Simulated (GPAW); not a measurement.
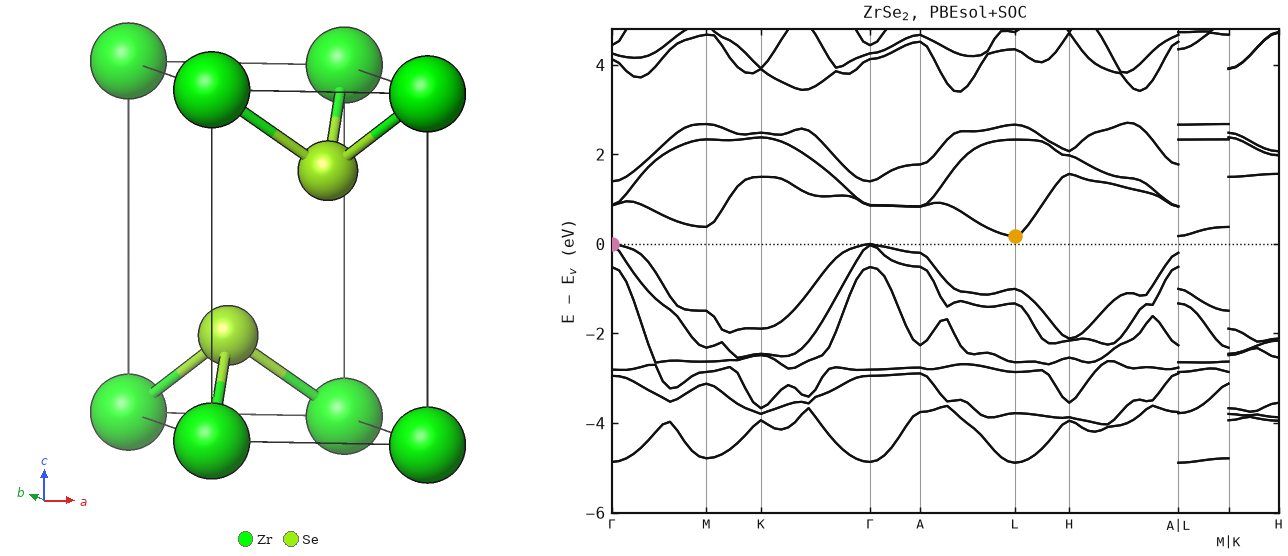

Band structure of CdI2-type ZrSe₂, space group P-3m1, 3 atoms in the cell (a = 3.798 Å, c = 6.192 Å (hexagonal axes)), beside the structure. Computed with GPAW 26.7.0: PBEsol, PAW data sets generated in the run's folder for this functional, spin-orbit coupling, no magnetisation, 8×8×5 k mesh, 600 eV cutoff, Fermi-Dirac smearing of 0.05 eV. Energies are counted from the top of the valence band.

A semiconductor. The gap along this path is 0.17 eV and indirect, from the valence-band top at Γ to the conduction-band bottom at L; the smallest direct gap is 0.86 eV, at Γ. The top valence band spans 2.2 eV and the lowest conduction band 1.4 eV. The direct gaps are 1.18 eV at L, 1.03 eV at A and 3.39 eV at K.

Spin-orbit coupling was added after a scalar SCF, so levels and gaps hold it while energy, forces, pressure and moments don't. This program's spin-orbit splittings come out too wide for heavy elements. LDA, GGA and most meta-GGA functionals understate gaps.

Run time: the PBEsol band structure behind this (3 atoms in its input) took 2.6 min of wall time on one thread of Arm Neoverse V1. The host was shared with other jobs.
